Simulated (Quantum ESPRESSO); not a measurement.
## Run report: BeSe, band-structure run

- system: BeSe (F-43m, 2 atoms in the cell)
- method: Kohn-Sham DFT of a periodic cell, LDA, GBRV 1.5 LDA, no spin polarisation (Quantum ESPRESSO 7.5)

The structure derives from an entry of the Crystallography Open Database.

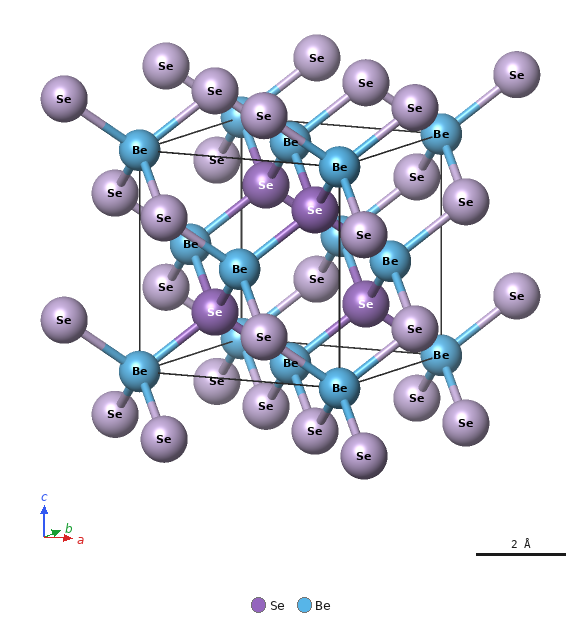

**Figure 1.** The input geometry (ball-and-stick view of the cell 4 times as large as that of the calculation, set on its symmetry axes, seen at an oblique angle; neighbours outside the cell are drawn fainter). Near neighbours in the crystal (not all of them lie inside the picture): Se has 4 Be at 2.20 Å; Be has 4 Se at 2.20 Å.

## Results in brief

| quantity | value |
| --- | --- |
| outcome | converged |
| space group (tolerance 0.01 Å) | F-43m (216) |
| electrons treated | 10 |
| free energy | −970.1236 eV |
| Fermi energy of the self-consistent step | 7.202 eV |
| gap on the k-point mesh | 2.46 eV |
| gap on the band path | 2.37 eV |
| pressure | 0.74 GPa |
| largest force (length of the vector) | under 0.001 eV/Å |
| hardware | 2 threads of Intel Xeon (Sapphire Rapids), 128 GiB of memory available, shared host |
| wall time | 13 s (CPU time 26 s) |
| peak memory | 0.24 GiB |

## Input
```
&CONTROL
  calculation = 'scf'
  prefix = 'pwscf'
  outdir = './tmp'
  pseudo_dir = './pseudo'
  tprnfor = .true.
  tstress = .true.
  disk_io = 'low'
/
&SYSTEM
  ibrav = 0
  nat = 2
  ntyp = 2
  ecutwfc = 45
  ecutrho = 360
  nbnd = 10
  occupations = 'smearing'
  smearing = 'fd'
  degauss = 0.00367493
/
&ELECTRONS
  conv_thr = 4d-10
  electron_maxstep = 120
  mixing_beta = 0.5
/
ATOMIC_SPECIES
Se    78.9710 se_lda_v1.uspp.F.UPF
Be     9.0122 be_lda_v1.4.uspp.F.UPF
CELL_PARAMETERS angstrom
   0.0000000000    2.5350000000    2.5350000000
   2.5350000000    0.0000000000    2.5350000000
   2.5350000000    2.5350000000    0.0000000000
ATOMIC_POSITIONS crystal
Se     0.7500000000    0.7500000000    0.7500000000
Be     0.0000000000    0.0000000000    0.0000000000
K_POINTS automatic
9 9 9 0 0 0
```

## File bands.in
```
&CONTROL
  calculation = 'bands'
  prefix = 'pwscf'
  outdir = './tmp'
  pseudo_dir = './pseudo'
  disk_io = 'low'
  verbosity = 'high'
/
&SYSTEM
  ibrav = 0
  nat = 2
  ntyp = 2
  ecutwfc = 45
  ecutrho = 360
  nbnd = 10
  occupations = 'smearing'
  smearing = 'fd'
  degauss = 0.00367493
/
&ELECTRONS
  conv_thr = 1d-08
  electron_maxstep = 120
  mixing_beta = 0.5
  diago_full_acc = .true.
  startingwfc = 'random'
/
ATOMIC_SPECIES
Se    78.9710 se_lda_v1.uspp.F.UPF
Be     9.0122 be_lda_v1.4.uspp.F.UPF
CELL_PARAMETERS angstrom
   0.0000000000    2.5350000000    2.5350000000
   2.5350000000    0.0000000000    2.5350000000
   2.5350000000    2.5350000000    0.0000000000
ATOMIC_POSITIONS crystal
Se     0.7500000000    0.7500000000    0.7500000000
Be     0.0000000000    0.0000000000    0.0000000000
K_POINTS crystal
60
 0.0000000000  0.0000000000  0.0000000000 1
 0.0625000000  0.0000000000  0.0625000000 1
 0.1250000000  0.0000000000  0.1250000000 1
 0.1875000000  0.0000000000  0.1875000000 1
 0.2500000000  0.0000000000  0.2500000000 1
 0.3125000000  0.0000000000  0.3125000000 1
 0.3750000000  0.0000000000  0.3750000000 1
 0.4375000000  0.0000000000  0.4375000000 1
 0.5000000000  0.0000000000  0.5000000000 1
 0.5000000000  0.0625000000  0.5625000000 1
 0.5000000000  0.1250000000  0.6250000000 1
 0.5000000000  0.1875000000  0.6875000000 1
 0.5000000000  0.2500000000  0.7500000000 1
 0.4375000000  0.3125000000  0.7500000000 1
 0.3750000000  0.3750000000  0.7500000000 1
 0.3375000000  0.3375000000  0.6750000000 1
 0.3000000000  0.3000000000  0.6000000000 1
 0.2625000000  0.2625000000  0.5250000000 1
 0.2250000000  0.2250000000  0.4500000000 1
 0.1875000000  0.1875000000  0.3750000000 1
 0.1500000000  0.1500000000  0.3000000000 1
 0.1125000000  0.1125000000  0.2250000000 1
 0.0750000000  0.0750000000  0.1500000000 1
 0.0375000000  0.0375000000  0.0750000000 1
 0.0000000000  0.0000000000  0.0000000000 1
 0.0625000000  0.0625000000  0.0625000000 1
 0.1250000000  0.1250000000  0.1250000000 1
 0.1875000000  0.1875000000  0.1875000000 1
 0.2500000000  0.2500000000  0.2500000000 1
 0.3125000000  0.3125000000  0.3125000000 1
 0.3750000000  0.3750000000  0.3750000000 1
 0.4375000000  0.4375000000  0.4375000000 1
 0.5000000000  0.5000000000  0.5000000000 1
 0.5250000000  0.4500000000  0.5250000000 1
 0.5500000000  0.4000000000  0.5500000000 1
 0.5750000000  0.3500000000  0.5750000000 1
 0.6000000000  0.3000000000  0.6000000000 1
 0.6250000000  0.2500000000  0.6250000000 1
 0.5833333333  0.2500000000  0.6666666667 1
 0.5416666667  0.2500000000  0.7083333333 1
 0.5000000000  0.2500000000  0.7500000000 1
 0.5000000000  0.2857142857  0.7142857143 1
 0.5000000000  0.3214285714  0.6785714286 1
 0.5000000000  0.3571428571  0.6428571429 1
 0.5000000000  0.3928571429  0.6071428571 1
 0.5000000000  0.4285714286  0.5714285714 1
 0.5000000000  0.4642857143  0.5357142857 1
 0.5000000000  0.5000000000  0.5000000000 1
 0.4821428571  0.4821428571  0.5357142857 1
 0.4642857143  0.4642857143  0.5714285714 1
 0.4464285714  0.4464285714  0.6071428571 1
 0.4285714286  0.4285714286  0.6428571429 1
 0.4107142857  0.4107142857  0.6785714286 1
 0.3928571429  0.3928571429  0.7142857143 1
 0.3750000000  0.3750000000  0.7500000000 1
 0.6250000000  0.2500000000  0.6250000000 1
 0.5937500000  0.1875000000  0.5937500000 1
 0.5625000000  0.1250000000  0.5625000000 1
 0.5312500000  0.0625000000  0.5312500000 1
 0.5000000000  0.0000000000  0.5000000000 1
```

Launched with:
```bash
OMP_NUM_THREADS=1 mpirun -n 2 pw.x -nk 2 -in pw.in > pw.out
OMP_NUM_THREADS=1 mpirun -n 2 pw.x -nk 2 -in bands.in > bands.out
```

## Output
```
This program is part of the open-source Quantum ESPRESSO suite
     for quantum simulation of materials; please cite
         "P. Giannozzi et al., J. Phys.:Condens. Matter 21 395502 (2009);
         "P. Giannozzi et al., J. Phys.:Condens. Matter 29 465901 (2017);
         "P. Giannozzi et al., J. Chem. Phys. 152 154105 (2020);
          URL
     in publications or presentations arising from this work. More details at

     Message from routine setup:
     using ibrav=0 with symmetry is DISCOURAGED, use correct ibrav instead

     K-points division:     npool     =       2
     Subspace diagonalization in iterative solution of the eigenvalue problem:
     a serial algorithm will be used

     G-vector sticks info
     --------------------
     sticks:   dense  smooth     PW     G-vecs:    dense   smooth      PW
     Sum        1147     571    187                25509     8873    1639

     Using Slab Decomposition

     bravais-lattice index     =            0
     lattice parameter (alat)  =       6.7747  a.u.
     unit-cell volume          =     219.8672 (a.u.)^3
     number of atoms/cell      =            2
     number of atomic types    =            2
     number of electrons       =        10.00
     number of Kohn-Sham states=           10
     kinetic-energy cutoff     =      45.0000  Ry
     charge density cutoff     =     360.0000  Ry
     scf convergence threshold =      4.0E-10
     mixing beta               =       0.5000
     number of iterations used =            8  plain     mixing
     Exchange-correlation=  SLA  PZ   NOGX NOGC
                           (   1   1   0   0   0   0   0)

     celldm(1)=   6.774727  celldm(2)=   0.000000  celldm(3)=   0.000000
     celldm(4)=   0.000000  celldm(5)=   0.000000  celldm(6)=   0.000000

     crystal axes: (cart. coord. in units of alat)
               a(1) = (   0.000000   0.707107   0.707107 )
               a(2) = (   0.707107   0.000000   0.707107 )
               a(3) = (   0.707107   0.707107   0.000000 )

     reciprocal axes: (cart. coord. in units 2 pi/alat)
               b(1) = ( -0.707107  0.707107  0.707107 )
               b(2) = (  0.707107 -0.707107  0.707107 )
               b(3) = (  0.707107  0.707107 -0.707107 )

     PseudoPot. # 1 for Se read from file:
     se_lda_v1.uspp.F.UPF
     Pseudo is Ultrasoft + core correction, Zval =  6.0
     Generated by new atomic code, or converted to UPF format
     Using radial grid of  877 points,  6 beta functions with:
                l(1) =   0
                l(2) =   0
                l(3) =   1
                l(4) =   1
                l(5) =   2
                l(6) =   2
     Q(r) pseudized with  8 coefficients,  rinner =    1.300   1.300   1.300
                                                       1.300   1.300

     PseudoPot. # 2 for Be read from file:
     be_lda_v1.4.uspp.F.UPF
     Pseudo is Ultrasoft, Zval =  4.0
     Generated by new atomic code, or converted to UPF format
     Using radial grid of  769 points,  6 beta functions with:
                l(1) =   0
                l(2) =   0
                l(3) =   0
                l(4) =   1
                l(5) =   1
                l(6) =   2
     Q(r) pseudized with 10 coefficients,  rinner =    1.000   1.000   1.000
                                                       1.000   1.000

     atomic species   valence    mass     pseudopotential
     Se                6.00    78.97100     Se( 1.00)
     Be                4.00     9.01220     Be( 1.00)

     24 Sym. Ops. (no inversion) found

   Cartesian axes

     site n.     atom                  positions (alat units)
         1        Se     tau(   1) = (   1.0606602   1.0606602   1.0606602  )
         2        Be     tau(   2) = (   0.0000000   0.0000000   0.0000000  )

     number of k points=    35  Fermi-Dirac smearing, width (Ry)=  0.0037
                       cart. coord. in units 2pi/alat
        k(    1) = (   0.0000000   0.0000000   0.0000000), wk =   0.0027435
        k(    2) = (   0.0785674   0.0785674  -0.0785674), wk =   0.0219479
        k(    3) = (   0.1571348   0.1571348  -0.1571348), wk =   0.0219479
        k(    4) = (   0.2357023   0.2357023  -0.2357023), wk =   0.0219479
        k(    5) = (   0.3142697   0.3142697  -0.3142697), wk =   0.0219479
        k(    6) = (   0.1571348   0.0000000  -0.0000000), wk =   0.0164609
        k(    7) = (   0.2357023   0.0785674  -0.0785674), wk =   0.0658436
        k(    8) = (   0.3142697   0.1571348  -0.1571348), wk =   0.0658436
        k(    9) = (   0.3928371   0.2357023  -0.2357023), wk =   0.0658436
        k(   10) = (  -0.2357023  -0.3928371   0.3928371), wk =   0.0658436
        k(   11) = (  -0.1571348  -0.3142697   0.3142697), wk =   0.0658436
        k(   12) = (  -0.0785674  -0.2357023   0.2357023), wk =   0.0658436
        k(   13) = (  -0.0000000  -0.1571348   0.1571348), wk =   0.0329218
        k(   14) = (   0.3142697   0.0000000  -0.0000000), wk =   0.0164609
        k(   15) = (   0.3928371   0.0785674  -0.0785674), wk =   0.0658436
        k(   16) = (   0.4714045   0.1571348  -0.1571348), wk =   0.0658436
        k(   17) = (  -0.1571348  -0.4714045   0.4714045), wk =   0.0658436
        k(   18) = (  -0.0785674  -0.3928371   0.3928371), wk =   0.0658436
        k(   19) = (  -0.0000000  -0.3142697   0.3142697), wk =   0.0329218
        k(   20) = (   0.4714045   0.0000000  -0.0000000), wk =   0.0164609
        k(   21) = (   0.5499719   0.0785674  -0.0785674), wk =   0.0658436
        k(   22) = (  -0.0785674  -0.5499719   0.5499719), wk =   0.0658436
        k(   23) = (  -0.0000000  -0.4714045   0.4714045), wk =   0.0329218
        k(   24) = (   0.6285394   0.0000000  -0.0000000), wk =   0.0164609
        k(   25) = (  -0.0000000  -0.6285394   0.6285394), wk =   0.0329218
        k(   26) = (   0.3142697   0.1571348  -0.0000000), wk =   0.0658436
        k(   27) = (   0.3928371   0.2357023  -0.0785674), wk =   0.1316872
        k(   28) = (  -0.2357023  -0.3928371   0.5499719), wk =   0.1316872
        k(   29) = (   0.4714045   0.1571348  -0.0000000), wk =   0.0658436
        k(   30) = (  -0.1571348  -0.4714045   0.6285394), wk =   0.1316872
        k(   31) = (  -0.0785674  -0.3928371   0.5499719), wk =   0.1316872
        k(   32) = (   0.0000000  -0.3142697   0.4714045), wk =   0.0658436
        k(   33) = (  -0.0785674  -0.5499719   0.7071068), wk =   0.0658436
        k(   34) = (  -0.0000000  -0.4714045   0.6285394), wk =   0.0658436
        k(   35) = (  -0.0785674  -0.3928371   0.7071068), wk =   0.0658436

     Dense  grid:    25509 G-vectors     FFT dimensions: (  45,  45,  45)

     Smooth grid:     8873 G-vectors     FFT dimensions: (  30,  30,  30)

     Initial potential from superposition of free atoms

     starting charge       9.9998, renormalised to      10.0000
     Starting wfcs are    9 randomized atomic wfcs +    1 random wfcs

     Self-consistent Calculation

     iteration #  1     ecut=    45.00 Ry     beta= 0.50
     Davidson diagonalization with overlap
     ethr =  1.00E-02,  avg # of iterations =  4.8

     Threshold (ethr) on eigenvalues was too large:
     Diagonalizing with lowered threshold

     Davidson diagonalization with overlap
     ethr =  3.68E-04,  avg # of iterations =  1.6

     total energy              =     -71.30280570 Ry
     estimated scf accuracy    <       0.03732751 Ry

     iteration #  2     ecut=    45.00 Ry     beta= 0.50
     Davidson diagonalization with overlap
     ethr =  3.73E-04,  avg # of iterations =  1.1

     total energy              =     -71.30230951 Ry
     estimated scf accuracy    <       0.00528975 Ry

     iteration #  3     ecut=    45.00 Ry     beta= 0.50
     Davidson diagonalization with overlap
     ethr =  5.29E-05,  avg # of iterations =  2.9

     total energy              =     -71.30272730 Ry
     estimated scf accuracy    <       0.00008360 Ry

     iteration #  4     ecut=    45.00 Ry     beta= 0.50
     Davidson diagonalization with overlap
     ethr =  8.36E-07,  avg # of iterations =  7.4

     total energy              =     -71.30276417 Ry
     estimated scf accuracy    <       0.00000130 Ry

     iteration #  5     ecut=    45.00 Ry     beta= 0.50
     Davidson diagonalization with overlap
     ethr =  1.30E-08,  avg # of iterations =  5.5

     total energy              =     -71.30276575 Ry
     estimated scf accuracy    <       0.00000005 Ry

     iteration #  6     ecut=    45.00 Ry     beta= 0.50
     Davidson diagonalization with overlap
     ethr =  4.69E-10,  avg # of iterations =  4.9

     total energy              =     -71.30276581 Ry
     estimated scf accuracy    <          6.0E-09 Ry

     iteration #  7     ecut=    45.00 Ry     beta= 0.50
     Davidson diagonalization with overlap
     ethr =  6.02E-11,  avg # of iterations =  2.3

     End of self-consistent calculation

          k = 0.0000 0.0000 0.0000 (  1139 PWs)   bands (ev):

   -92.1583  -8.4277   5.6993   5.6993   5.6993  10.1875  10.6392  10.6392
    10.6392  17.8080

          k = 0.0786 0.0786-0.0786 (  1128 PWs)   bands (ev):

   -92.1583  -8.2988   4.5513   5.5140   5.5140  10.2803  10.9412  10.9412
    11.7267  17.8856

          k = 0.1571 0.1571-0.1571 (  1119 PWs)   bands (ev):

   -92.1583  -7.9381   2.5938   5.1259   5.1259  10.2311  11.4821  11.4821
    13.7399  16.9825

          k = 0.2357 0.2357-0.2357 (  1131 PWs)   bands (ev):

   -92.1583  -7.4446   0.8744   4.7739   4.7739  10.1614  11.6843  11.6843
    15.1992  17.8901

          k = 0.3143 0.3143-0.3143 (  1131 PWs)   bands (ev):

   -92.1583  -7.0464  -0.1658   4.5778   4.5778  10.1158  11.6259  11.6259
    15.5773  18.9700

          k = 0.1571 0.0000-0.0000 (  1127 PWs)   bands (ev):

   -92.1583  -8.2558   4.7439   5.1528   5.1528  10.1350  11.4345  11.4694
    11.4694  16.1082

          k = 0.2357 0.0786-0.0786 (  1118 PWs)   bands (ev):

   -92.1583  -7.9717   3.1784   4.6930   4.9129  10.2030  11.4923  12.2102
    12.8992  15.7084

          k = 0.3143 0.1571-0.1571 (  1115 PWs)   bands (ev):

   -92.1583  -7.5168   1.4468   4.3603   4.4962  10.3976  11.6694  12.5309
    13.6798  17.1095

          k = 0.3928 0.2357-0.2357 (  1125 PWs)   bands (ev):

   -92.1583  -7.0679   0.2005   4.0769   4.2482  10.4536  11.6428  12.3621
    14.9725  17.8574

          k =-0.2357-0.3928 0.3928 (  1122 PWs)   bands (ev):

   -92.1583  -6.9189  -0.1522   3.8134   4.3732  10.5491  11.6488  12.1066
    15.8790  18.1012

          k =-0.1571-0.3143 0.3143 (  1127 PWs)   bands (ev):

   -92.1583  -7.2021   0.5393   3.7820   4.7014  10.6893  11.8355  11.9093
    15.1743  17.1242

          k =-0.0786-0.2357 0.2357 (  1114 PWs)   bands (ev):

   -92.1583  -7.6818   1.9748   4.0258   5.1405  10.7647  11.5709  11.9682
    13.8802  16.0511

          k =-0.0000-0.1571 0.1571 (  1131 PWs)   bands (ev):

   -92.1583  -8.0920   3.5895   4.6361   5.5000  10.6083  11.0559  11.4945
    12.7968  16.3092

          k = 0.3143 0.0000-0.0000 (  1118 PWs)   bands (ev):

   -92.1583  -7.7747   3.0704   4.1686   4.1686   9.5104  11.7935  13.2776
    13.2776  15.5457

          k = 0.3928 0.0786-0.0786 (  1116 PWs)   bands (ev):

   -92.1583  -7.3957   1.8948   3.7026   3.7949   9.5275  11.5809  13.6165
    13.9911  17.2437

          k = 0.4714 0.1571-0.1571 (  1115 PWs)   bands (ev):

   -92.1583  -6.9681   0.7707   3.0788   3.6730   9.7510  12.5646  13.4534
    13.9694  18.8282

          k =-0.1571-0.4714 0.4714 (  1123 PWs)   bands (ev):

   -92.1583  -6.7313   0.2474   2.5630   3.8245   9.9981  13.2450  13.5841
    14.5456  17.4185

          k =-0.0786-0.3928 0.3928 (  1124 PWs)   bands (ev):

   -92.1583  -6.8715   0.5509   2.3757   4.2142  10.4444  13.0911  13.1225
    15.2765  16.9800

          k =-0.0000-0.3143 0.3143 (  1115 PWs)   bands (ev):

   -92.1583  -7.2720   1.3284   2.7991   4.7324  10.9516  12.3447  12.7594
    13.8653  15.9198

          k = 0.4714 0.0000-0.0000 (  1118 PWs)   bands (ev):

   -92.1583  -7.1143   1.5341   3.3601   3.3601   8.7453  10.5422  15.3789
    15.3789  17.7996

          k = 0.5500 0.0786-0.0786 (  1119 PWs)   bands (ev):

   -92.1583  -6.7761   0.9111   2.7464   3.1798   8.8174  10.6270  15.7293
    15.8925  19.4185

          k =-0.0786-0.5500 0.5500 (  1131 PWs)   bands (ev):

   -92.1583  -6.5560   0.7070   1.8191   3.2895   9.2173  12.0426  15.5157
    15.5342  17.9374

          k =-0.0000-0.4714 0.4714 (  1125 PWs)   bands (ev):

   -92.1583  -6.6003   0.8701   1.3629   3.6665   9.7480  14.2903  14.5453
    15.0818  15.8091

          k = 0.6285 0.0000-0.0000 (  1114 PWs)   bands (ev):

   -92.1583  -6.5770   0.5467   2.9262   2.9262   8.1578   9.9054  17.2625
    17.2625  19.9576

          k =-0.0000-0.6285 0.6285 (  1126 PWs)   bands (ev):

   -92.1583  -6.4861   0.5033   2.4009   2.9653   8.5096  10.3387  17.0802
    17.1703  19.2007

          k = 0.3143 0.1571-0.0000 (  1112 PWs)   bands (ev):

   -92.1583  -7.6379   2.2762   3.6910   4.6933  10.3586  11.9609  12.6795
    13.1166  16.2745

          k = 0.3928 0.2357-0.0786 (  1122 PWs)   bands (ev):

   -92.1583  -7.1892   1.0732   3.1288   4.2686  10.7879  11.8265  13.0632
    13.7999  17.3762

          k =-0.2357-0.3928 0.5500 (  1120 PWs)   bands (ev):

   -92.1583  -6.8362   0.2267   2.9633   3.9185  10.9755  11.4511  13.6584
    14.9817  17.1497

          k = 0.4714 0.1571-0.0000 (  1112 PWs)   bands (ev):

   -92.1583  -7.0283   1.2636   2.9091   3.4820   9.6867  11.3505  13.6624
    15.3415  18.3095

          k =-0.1571-0.4714 0.6285 (  1119 PWs)   bands (ev):

   -92.1583  -6.6936   0.7387   2.2762   3.1639  10.1808  12.2907  13.3180
    15.8001  17.7411

          k =-0.0786-0.3928 0.5500 (  1122 PWs)   bands (ev):

   -92.1583  -6.6001   0.6418   1.8413   3.2880  10.5974  12.6716  14.5267
    14.9121  16.2422

          k = 0.0000-0.3143 0.4714 (  1126 PWs)   bands (ev):

   -92.1583  -6.8179   0.8630   2.0558   3.7442  11.1780  11.9532  13.4408
    15.2450  16.9951

          k =-0.0786-0.5500 0.7071 (  1119 PWs)   bands (ev):

   -92.1583  -6.5491   0.6788   2.4972   2.6598   9.1695  10.7546  15.5039
    16.9068  19.1709

          k =-0.0000-0.4714 0.6285 (  1125 PWs)   bands (ev):

   -92.1583  -6.4775   0.8667   1.6469   2.7825   9.9163  12.1054  14.7166
    15.5367  18.1970

          k =-0.0786-0.3928 0.7071 (  1125 PWs)   bands (ev):

   -92.1583  -6.4982   0.9937   1.6966   2.4764  11.4495  12.3772  13.1347
    14.8571  18.1763

     the Fermi energy is     7.2019 ev

!    total energy              =     -71.30276581 Ry
     estimated scf accuracy    <          2.2E-11 Ry
     smearing contrib. (-TS)   =      -0.00000000 Ry
     internal energy E=F+TS    =     -71.30276581 Ry

     The total energy is F=E-TS. E is the sum of the following terms:
     one-electron contribution =     -15.84123183 Ry
     hartree contribution      =       7.64043032 Ry
     xc contribution           =     -34.20014678 Ry
     ewald contribution        =     -28.90181752 Ry

     convergence has been achieved in   7 iterations

     Forces acting on atoms (cartesian axes, Ry/au):

     atom    1 type  1   force =    -0.00000000   -0.00000000    0.00000000
     atom    2 type  2   force =    -0.00000000   -0.00000000    0.00000000

     Total force =     0.000000     Total SCF correction =     0.000000

     Computing stress (Cartesian axis) and pressure

          total   stress  (Ry/bohr**3)                   (kbar)     P=        7.37
   0.00005008  -0.00000000   0.00000000            7.37       -0.00        0.00
  -0.00000000   0.00005008  -0.00000000           -0.00        7.37       -0.00
  -0.00000000  -0.00000000   0.00005008           -0.00       -0.00        7.37

=------------------------------------------------------------------------------=
   JOB DONE.
=------------------------------------------------------------------------------=
```

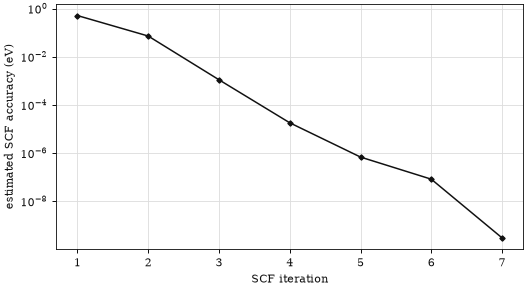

**Figure 2.** Convergence of the self-consistent field: estimated SCF accuracy against the iteration. The field takes 7 iterations in all.
